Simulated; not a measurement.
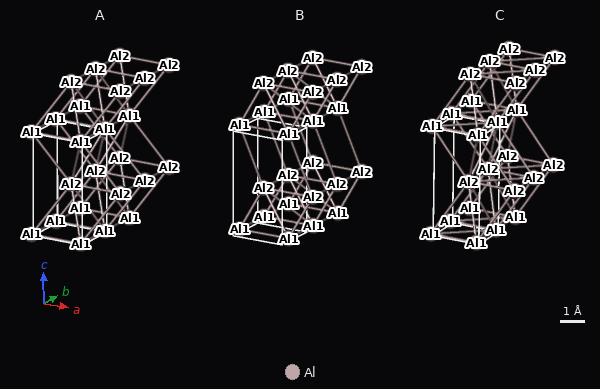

3 geometries from one relaxation of solid Al (set up in P-1), in shuffled order. The picture is a ball-and-stick view of the cell of the calculation, repeated 2 × 3 × 2 with one cell outlined, seen slightly off an axis.

Case: all atoms moved at random, sigma 0.25 Å for each component; relaxed back.

Computed with an electronic-structure code, DFT PBEsol, scalar-relativistic, plane waves, PAW. Settings: plane-wave cutoff 420 eV; k-point mesh 12 × 12 × 8; occupations gaussian; smearing width 0.15 eV; no spin polarisation; cell and atoms relaxed; force threshold 0.01 eV/Å; at most 80 steps.

Order the frames from highest to lowest energy.

B, A, C. They are steps 0, 3, 24, at +970 meV per atom, +35.1 meV per atom relative to the last. The energy falls by 970 meV per atom in 18 accepted moves (24 points after the start). Largest force component: 4.7 eV/Å at the start, 0.0068 eV/Å at the end. Pressure: 20.51 GPa at the start and −0.02 GPa at the end. The line search rejected the trial steps at points 11, 13, 16, 18 of the run, counted from 0. At 2 points the geometry stayed and the basis and grid were re-selected for the new cell (energy shift of 0.8 meV per atom at most each time). The largest moves relative to the cell, 0.54 Å, are those of Al1 and Al2. Al1 goes along [−3 0 −1]. Cell: a 2.782 → 2.833 Å (+1.8 %), b 2.782 → 2.841 Å (+2.1 %), c 4.544 → 4.685 Å (+3.1 %), α 90.0° → 91.2°, β 90.0° → 87.6°, γ 109.5° → 119.9°. Volume −1.5 %. Near-neighbour distances that change, for instance: Al1–Al2 2.038 → 2.912 Å, Al1–Al2 (another image) 3.610 → 2.908 Å, Al1–Al2 (another image) 3.540 → 2.854 Å, Al1–Al1 3.213 → 2.840 Å. The space group (tolerance 0.01 Å) goes from P-1 (No. 2) to C2/c (No. 15).

Timing: the PBEsol cell relaxation behind this (2 atoms in its input) took 1.7 min of wall time on 2 threads of Arm Neoverse V2, with a peak memory of 0.45 GiB. The command was `dft run input.yaml --threads 2 --pin off --max-ram 5120MiB --backend cpu --events-out ev --progress --plain --runs-dir out`. The host was shared, and the program was a development build.
